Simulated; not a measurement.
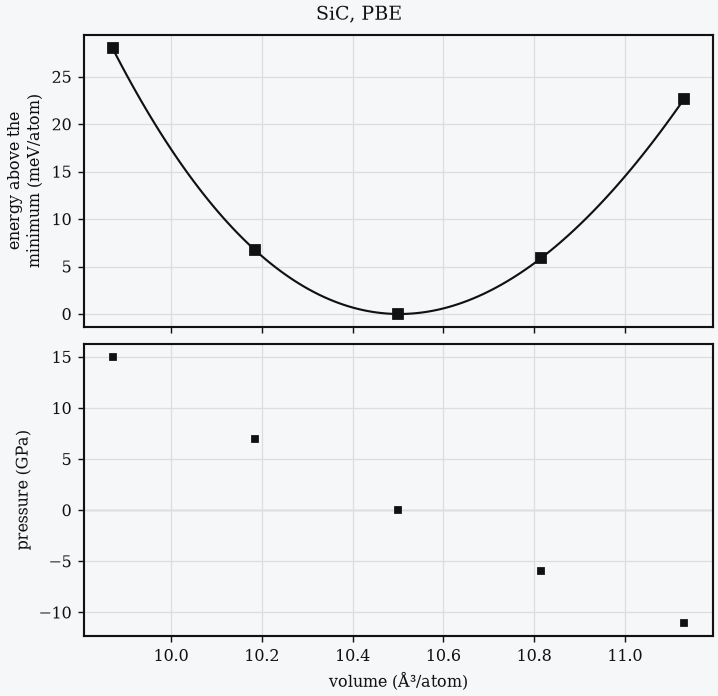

The picture above shows the energy above the minimum and pressure against volume for SiC, space group P6_3mc (No. 186).

Cell as given: a = 3.092 Å, b = 3.092 Å, c = 5.074 Å, α = 90.00°, β = 90.00°, γ = 120.00°; 4 atoms.

Method: third-order Birch-Murnaghan fit to density functional energies at scaled volumes of the given relaxed cell, shape and atoms relaxed at each volume (as far as symmetry leaves them free); energies count from the fitted minimum; plane waves with PAW datasets, Γ-centred k mesh. Level: PBE, no spin polarisation.

```tsv
setting	value
wave cutoff	420 eV
k mesh	12×12×6
occupations	Gaussian
smearing width	0.02 eV
```

Q: What equilibrium volume and bulk modulus follow from the curve?

A: A third-order Birch–Murnaghan fit gives V0 = 10.50 Å³/atom, B0 = 213 GPa and B′ = 3.9.

Q: How does the pressure vary with volume?

A: It falls from 14.95 GPa at volume 9.871 Å³/atom to −11.05 GPa at 11.131 Å³/atom, and changes sign near 10.50 Å³/atom.

Wall times with 4 atoms in the input, where recorded: PBE cell relaxation, 14 s; PBE fixed-volume relaxation (4 runs), 11 to 17 s each. They ran on one thread of Arm Neoverse V1. Each time covers all that its run computed. The hosts were shared, so the times are rough. The program was a development build.
